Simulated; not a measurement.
Single-point calculation, with input and output: FeCo3 (part 3 of 3)

The same run, continued: FeCo3 (Pm-3m, 4 atoms in the cell); DFT r2SCAN, scalar-relativistic, plane waves, PAW, spin-polarised; cutoff 500 eV, 12×12×12 k-mesh, Gaussian smearing of 0.1 eV, collinear spins. The structure derives from a Materials Project entry. It belongs to a series of runs on one base structure; here: ferrimagnetic in the cell, signs +++-.

Geometry of the input (Å; fractional positions):
```
3.5357  0.0000  0.0000
0.0000  3.5357  0.0000
0.0000  0.0000  3.5357
Fe 0.0000  0.0000  0.0000
Co 0.5000  0.5000  0.0000
Co 0.5000  0.0000  0.5000
Co 0.0000  0.5000  0.5000
```

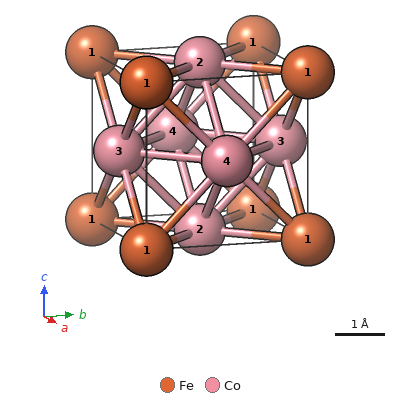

*The input geometry (ball-and-stick view of the cell of the calculation, seen slightly off an axis; atoms are numbered from 1 in the order of the input). An atom can appear more than once, as a periodic image.*

**Output, continued**
```
--- Band table (eV; the first three rows and the last of 392) ---
  k-point 0 ↑: bands = ["-81.4583", "-81.4256", "-79.1089", "-74.2899", "-43.4145", "-43.4145", "-43.1877", "-43.1720", "-43.1720", "-43.1487", "-41.0497", "-41.0497", "-40.8665", "-38.9879", "-38.9879", "-38.9070", "9.2145", "12.5080", "12.9449", "13.4468", "13.4468", "13.5579", "13.5962", "15.4547", "15.4547", "15.4888", "16.3784", "16.3815", "17.4075", "17.6117", "17.6142", "17.6142", "18.1831", "18.1831", "18.7305", "18.8000", "19.5610", "21.0810", "21.0810", "21.1021", "28.2603", "28.4373", "28.8110", "33.4982", "33.7080", "33.7080", "33.7978", "33.7978"]
  k-point 1 ↑: bands = ["-81.4577", "-81.4262", "-79.1089", "-74.2899", "-43.4131", "-43.4130", "-43.1869", "-43.1734", "-43.1734", "-43.1492", "-41.0499", "-41.0495", "-40.8667", "-38.9886", "-38.9882", "-38.9071", "9.3097", "12.5488", "12.9774", "13.4763", "13.4820", "13.5915", "13.6424", "15.4198", "15.4801", "15.5074", "16.3431", "16.3833", "17.3670", "17.4605", "17.4756", "17.6142", "18.0617", "18.1819", "18.6465", "18.6865", "19.5207", "20.6445", "21.4046", "21.4051", "28.3226", "28.6737", "29.1463", "33.1711", "33.2208", "33.4237", "33.5094", "33.9210"]
  k-point 2 ↑: bands = ["-81.4560", "-81.4278", "-79.1089", "-74.2899", "-43.4093", "-43.4090", "-43.1846", "-43.1775", "-43.1774", "-43.1508", "-41.0502", "-41.0488", "-40.8671", "-38.9905", "-38.9889", "-38.9075", "9.5918", "12.6623", "13.0594", "13.5630", "13.5871", "13.6915", "13.7804", "15.3183", "15.5543", "15.5574", "16.2349", "16.3935", "17.0311", "17.1107", "17.2448", "17.6140", "17.8413", "18.1789", "18.3629", "18.5028", "19.3178", "19.8122", "22.1462", "22.1705", "28.3674", "28.7745", "30.5778", "32.0853", "32.0862", "32.7373", "32.8132", "34.3572"]
  k-point 195 ↓: bands = ["-80.3311", "-78.6574", "-78.6574", "-69.8267", "-42.6509", "-41.9395", "-41.9395", "-40.6793", "-40.5543", "-40.5037", "-40.5037", "-40.4883", "-40.3473", "-34.5467", "-34.5441", "-34.5441", "13.8562", "13.8626", "13.8626", "14.2770", "15.6645", "16.6538", "17.3819", "17.3819", "17.4234", "17.5303", "17.5303", "17.6301", "17.7279", "17.7434", "17.8400", "17.8400", "19.9790", "19.9790", "20.0264", "20.2060", "20.2240", "20.2240", "20.5482", "20.6330", "26.0468", "26.0468", "26.1530", "26.2424", "39.8686", "40.0025", "40.0025", "40.0781"]
--- Löwdin populations: 4 sites ---
  site symbol       q [e]    m [muB]
     0     Fe     15.6769     2.9408
     1     Co     16.7622     1.6926
     2     Co     16.7622     1.6926
     3     Co     16.8100    -0.8326
  spilling = 0.014755 (of n_electrons = 67.000000)
```

**File populations.tsv**
```
# site	symbol	l	j	q_up	q_dn
# orbitals = lowdin
# n_electrons = 67.000000
# spilling = 0.014755
0	Fe	0_3S	-	0.992916	0.993773
0	Fe	0_4S	-	0.478351	0.500148
0	Fe	1_3P	-	2.998474	2.998569
0	Fe	2_3D	-	4.839148	1.875550
1	Co	0_3S	-	0.993491	0.993810
1	Co	0_4S	-	0.464396	0.506666
1	Co	1_3P	-	2.998800	2.998630
1	Co	2_3D	-	4.770750	3.035694
2	Co	0_3S	-	0.993491	0.993810
2	Co	0_4S	-	0.464396	0.506666
2	Co	1_3P	-	2.998800	2.998630
2	Co	2_3D	-	4.770750	3.035694
3	Co	0_3S	-	0.994023	0.993440
3	Co	0_4S	-	0.448732	0.525477
3	Co	1_3P	-	2.998639	2.998579
3	Co	2_3D	-	3.547286	4.303832
```

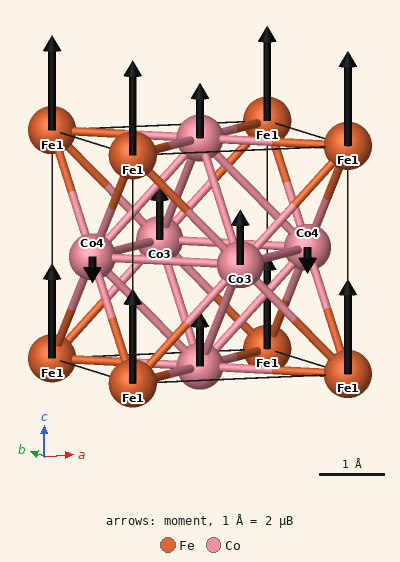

*Magnetic moments of the sites as black arrows (ball-and-stick view of the cell of the calculation, seen slightly off an axis; atoms are numbered from 1 in the order of the input); small moments hardly show. The run is collinear, so the axis drawn is arbitrary.*

Site moments: Fe1 (2.95 μB); Co2, Co3 (1.72 μB); Co4 (−0.83 μB). They are counted near the atoms and needn't add up to the moment of the cell.

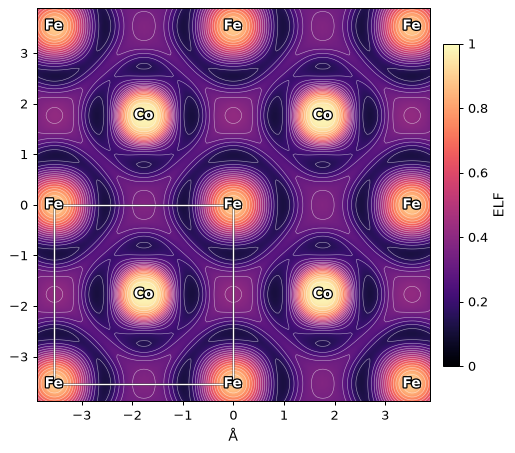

*Electron localisation function on the (010) plane of the conventional cell of the magnetic structure.*

The section cuts through Fe and Co sites. Fe–Co (2.50 Å): the ELF is about 0.25 at the midpoint; no shared electron pair. The strong features right at Fe and Co lie inside the PAW spheres (semicore, d or f shells) and say nothing about bonding. The fields are those of the smooth PAW valence density.

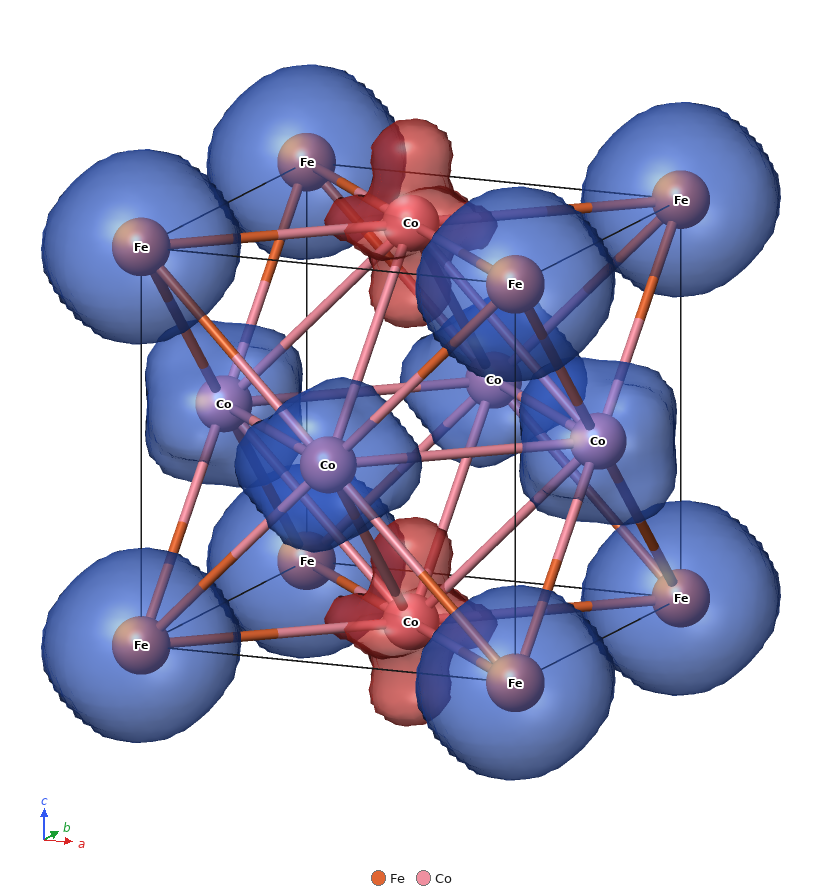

*Isosurfaces of the spin density at +0.2 (blue) and −0.2 e/Å³ (red), seen slightly off an axis. Sticks mark near contacts. The outline is the cell set on symmetry axes of the magnetic structure.*

The largest spin moments sit on Fe: +2.9 μB; Co: +1.7 μB (×2) and −0.8 μB in one cell of 4 atoms: ferrimagnetic. The cell of the calculation (4 atoms) carries 5.2 μB net.

**Summary**

```tsv
quantity	value
outcome	converged
space group (tolerance 0.01 Å)	Pm-3m (221)
electrons treated	67
free energy	−19879.7365 eV
Fermi energy	18.582 eV
gap on the k-point mesh	none (metallic)
net moment of the cell	5.19 μB
integrated absolute moment	7.76 μB
pressure	−0.78 GPa
largest force (length of the vector)	under 0.001 eV/Å
hardware	1 thread of Intel Xeon (Granite Rapids), 192 GiB of memory available, shared host
wall time	2.6 min
peak memory	1 GiB
```

**Remarks**

The electronic state found may not be the lowest one. Warnings of the run: no lower state was ruled out.
